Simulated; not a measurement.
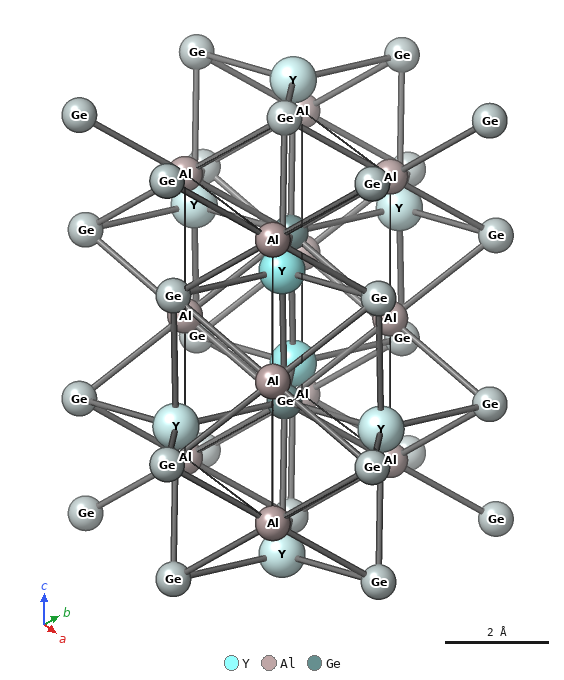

Drawn in the ball-and-stick manner and seen slightly off an axis. The frame is the simulation cell; atoms at its boundary are shown with their periodic copies. Every bond is drawn to its end, so some atoms lie outside the box, in fainter colours.

Full input:
```yaml
crystal:
  lattice:
    - [2.011758704, -5.1603868363, 0.0]
    - [2.011758704, 5.1603868363, 0.0]
    - [0.0, 0.0, 5.725795056]
  atoms:
    - { symbol: "Y", position: [0.6908609158, 0.3091390842, 0.75] }
    - { symbol: "Y", position: [0.3091390842, 0.6908609158, 0.25] }
    - { symbol: Al, position: [0.0, 0.0, 0.5] }
    - { symbol: Al, position: [0.0, 0.0, 0.0] }
    - { symbol: Ge, position: [0.3949661421, 0.6050338579, 0.75] }
    - { symbol: Ge, position: [0.6050338579, 0.3949661421, 0.25] }
basis:
  ecutwfc: 420
kpoints:
  mp_grid: { grid: [10, 10, 6] }
  band_path:
    path:
      - [[0.0, 0.0, 0.0], [-0.5, 0.5, 0.0], [-0.28799507, 0.71200493, 0.0]]
      - [[0.28799507, 0.28799507, 0.0], [0.0, 0.0, 0.0], [0.0, 0.0, 0.5], [0.28799507, 0.28799507, 0.5]]
      - [[-0.28799507, 0.71200493, 0.5], [-0.5, 0.5, 0.5], [-0.5, 0.5, 0.0]]
      - [[0.0, 0.0, 0.0], [0.0, 0.5, 0.0], [0.0, 0.5, 0.5], [0.0, 0.0, 0.5], [-0.5, 0.5, 0.5]]
    npoints: 14
hamiltonian:
  xc: pbesol
scf:
  occupations: { method: gaussian, width: 0.1 }
  n_extra_bands: 15
output:
  forces: true
  stress: true
  eigenvalues: true
  populations: true
  dos: { projected: true, de: 0.02, nscf_kmesh: { grid: [15, 15, 9] } }
  bader: true
  write_density: true
  write_potential: true
  elf: true
  volumetric_format: npy
```
Run as:
```sh
dft run input.yaml --threads 1 --pin off --max-ram 2560MiB --backend cpu --events-out ev --progress --plain --runs-dir out
```

Theory: DFT PBEsol, scalar-relativistic, plane waves, PAW. Numerical settings: a kinetic-energy cutoff of 420 eV, 10×10×6 k-mesh, Gaussian smearing of 0.1 eV, no spin polarisation.

Question: Give the Bader charge of each element.

Answer: Y +1.40 e; Al +0.53 e; Ge -1.92 e.

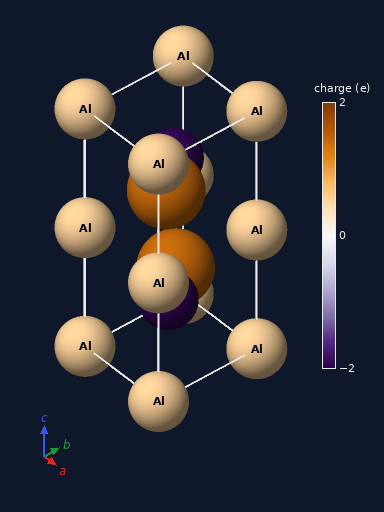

The atoms coloured by those charges.

The cell started as a structure as deposited in the Crystallography Open Database. Earlier steps of the study, as a rule a relaxation of our own, may have changed the cell and positions, so they can lie some per cent off the listed ones. A calculation with the program used it as input.

Time and hardware: the PBEsol single point behind this (6 atoms in its input) took 3.1 min (wall time) on one thread of Arm Neoverse V1, with a peak memory of 1.1 GiB. The host was shared with other jobs. The program was a development build.
